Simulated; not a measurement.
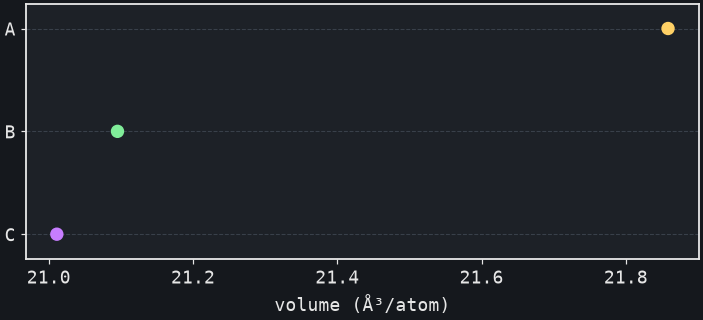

The figure shows the volume by functional for Sb₂Ru, space group Pnnm (No. 58). The labels are replaced by letters. In alphabetical order the cases are: PBE; PBE+D3(BJ); PBEsol.

The cell holds 6 atoms.

Method: volume and cell lengths of one structure relaxed by several density functionals; plane waves with PAW datasets, Γ-centred k mesh. All runs: no spin polarisation.

- occupations: Gaussian
- smearing width: 0.1 eV

The space group named is that of the starting cell.

Which letter stands for which functional?

A: PBE (21.9 Å³/atom); B: PBE+D3(BJ) (21.1 Å³/atom); C: PBEsol (21.0 Å³/atom).

Keep in mind: a crossing between the sampled k points may be missed; the gap is small or closes, and spin-orbit coupling could change it.

Time and hardware: 3 of the runs behind this (inputs of 6 atoms) needed 62 s to 3.5 min of wall time each, on 2 threads of Arm Neoverse V1. The hosts were shared, and the program was a development build.
